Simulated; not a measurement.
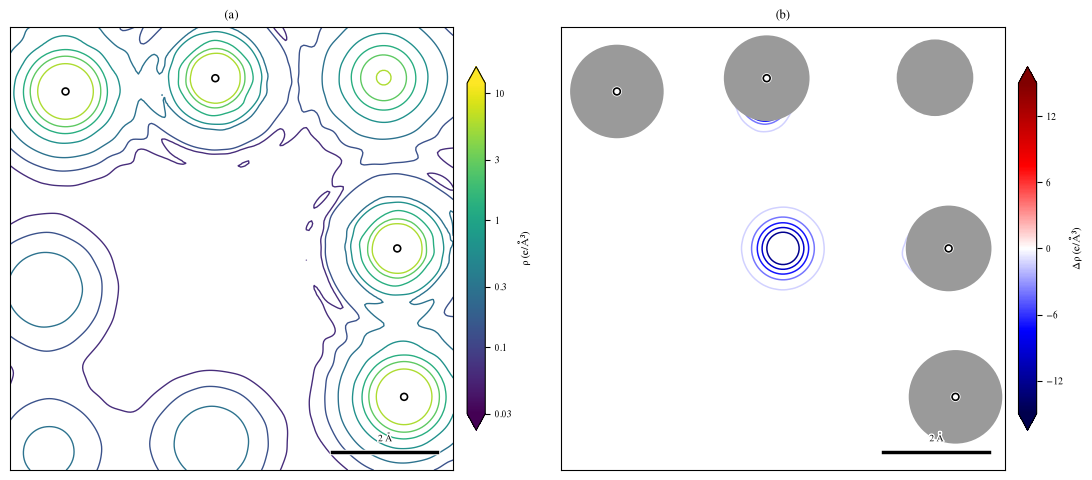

A point defect in GeSb2Te4, in a 56-site supercell (relaxed): (a) valence pseudo-density and (b) its difference from the perfect crystal, on a plane through the defect site (centre) and two of its neighbours; periodic copies of the defect may show near the edges. Circles mark nuclei; grey discs cover the cores in (b).

Host space group R3m; k mesh 2×1×1, Gaussian smearing of 0.05 eV; spin-polarised. The host cell comes from a database of computed structures, not from a measurement. Periodic copies of the defect are only 8.6 Å apart, so its states may overlap. The defect started at one place with small seeded moments; other sites and spin states weren't tried.

Theory: DFT PBE, scalar-relativistic, plane waves, PAW.

> Which defect is it: interstitial Li, a germanium vacancy or a tellurium vacancy?

A tellurium vacancy: the site holds no atom, and the density that its bonds or shells gave is missing. Counted by group (filled d shells left out), the cell holds 6 valence electrons fewer than the perfect one, and no moment.

Run times: 3 timed runs behind this (inputs of 55 to 56 atoms) took 28 s to 3.8 min of wall time each, on 8 threads of Intel Xeon 6975P-C (Granite Rapids). The machines were shared with other jobs. The program was a development build.
